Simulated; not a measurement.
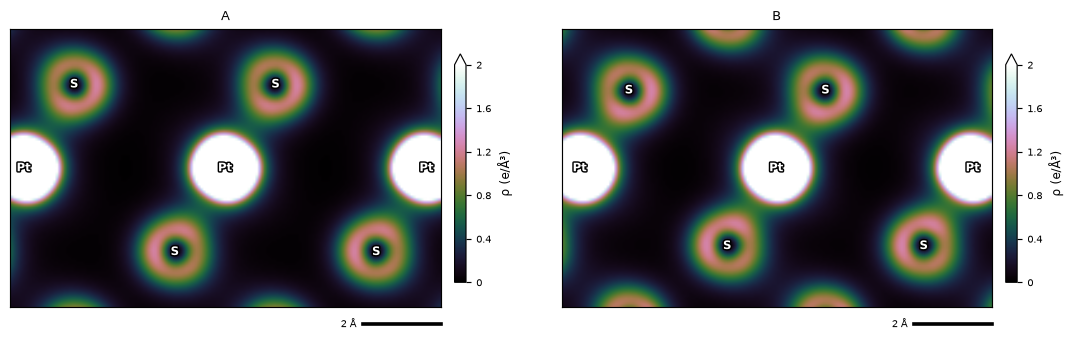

PtS2. The valence pseudo-density of two cells that differ in size and shape, on the (110) plane of each (indices in the axes of the calculation cell), at one length scale and on one colour scale; one has 17.4 and the other 20.6 Å³ an atom.

Space group P-3m1.

The calculation used DFT PBEsol, scalar-relativistic, plane waves, PAW.

The larger cell:

```
Pt S
1.0
     3.72036    0.00000    0.00000
    -1.86018    3.22193    0.00000
     0.00000    0.00000    5.16477
Pt S
1 2
Direct
  0.00000 0.00000 0.00000
  0.33333 0.66667 0.25000
  0.66667 0.33333 0.75000
```

The smaller cell: a = 3.455 Å, b = 3.455 Å, c = 5.039 Å, α = 90.00°, β = 90.00°, γ = 120.00°.

### Which is the denser cell? Describe the effect of the change.

Panel B is the smaller cell, by 16 % in volume. From the larger cell to the smaller, the shortest Pt–S contact goes from 2.51 to 2.36 Å, and the density at its midpoint from 0.54 to 0.71 e/Å³; the pressure goes from −16 to 6 GPa; the Kohn–Sham gap goes from 0.29 eV to 0.62 eV.

Cost: of two timed runs behind this (PBEsol single point; inputs of 3 atoms), the shorter took 8.7 s of wall time and the longer 12 s, on one thread of Arm Neoverse V1. The hosts were shared with other jobs. The program was a development build.
